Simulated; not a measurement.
This input was run:

```
crystal:
  lattice:
    - [8.0103882425, 0.0, 0.0]
    - [0.0, 5.6641998462, 0.0]
    - [0.0, 0.0, 25.0077911819]
  atoms:
    - { symbol: Al, position: [0.25, 0.5, 0.339894073] }
    - { symbol: Al, position: [0.75, 0.5, 0.339894073] }
    - { symbol: As, position: [0.5, 0.25, 0.339894073] }
    - { symbol: As, position: [0.0, 0.25, 0.339894073] }
    - { symbol: Al, position: [0.5, 0.0, 0.419972999] }
    - { symbol: Al, position: [0.0, 0.0, 0.419972999] }
    - { symbol: As, position: [0.75, 0.75, 0.419972999] }
    - { symbol: As, position: [0.25, 0.75, 0.419972999] }
    - { symbol: Al, position: [0.75, 0.5026793346, 0.5040166109] }
    - { symbol: Al, position: [0.25, 0.5026793346, 0.5040166109] }
    - { symbol: As, position: [0.0, 0.2538553173, 0.500533209] }
    - { symbol: As, position: [0.5, 0.2538553173, 0.500533209] }
    - { symbol: Al, position: [0.0, -0.0737321722, 0.5619772523] }
    - { symbol: Al, position: [0.5, -0.0737321722, 0.5619772523] }
    - { symbol: As, position: [0.25, 0.7170806561, 0.589709429] }
    - { symbol: As, position: [0.75, 0.7170806561, 0.589709429] }
    - { symbol: C, position: [0.75, 0.7170806561, 0.6680850034], spin: 2.0 }
basis:
  ecutwfc: 420
kpoints:
  mp_grid: { grid: [4, 5, 1] }
hamiltonian:
  xc: pbe
  dispersion: d3bj
scf:
  occupations: { method: gaussian, width: 0.05 }
output:
  forces: true
  eigenvalues: true
  populations: true
magnetization:
  spin_polarized: true
relax:
  adjacent_minimum: "off"
  f_tol: 0.03
  max_steps: 70
  constraints: [{ sites: [0, 1, 2, 3, 4, 5, 6, 7] }]
efield:
  axis: 3
  dipole_correction: true
  ramp_width: 0.04
```

Command:
```bash
dft run input.yaml --threads 4 --pin off --max-ram 10240MiB --backend cpu --events-out ev --progress --plain --runs-dir out
```

What does the potential across the slab give for the band edges against vacuum?

From the vacuum level at the right face the ionisation potential is 4.73 eV and the electron affinity 4.25 eV; the left face gives the same. The slab's gap, their difference before rounding, is 0.48 eV. The two vacuum levels nearly agree, so the slab has next to no dipole along its normal. The outermost atoms are 7.1 Å apart, which leaves 17.9 Å of vacuum in a cell 25.0 Å high.

Some starting moments didn't survive the run.

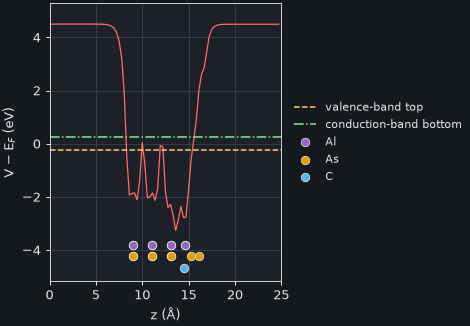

Plane-averaged electrostatic potential energy of an electron across the slab; circles at the bottom mark the heights of the atoms (positions after relaxation).

Time and hardware: the PBE+D3(BJ) relaxation behind this (17 atoms in its input) took 27 min of wall time on 4 threads of Intel Xeon Platinum 8259CL (Skylake/Cascade Lake), with a peak memory of 3.3 GiB. The host was shared with other jobs. The program was a development build.
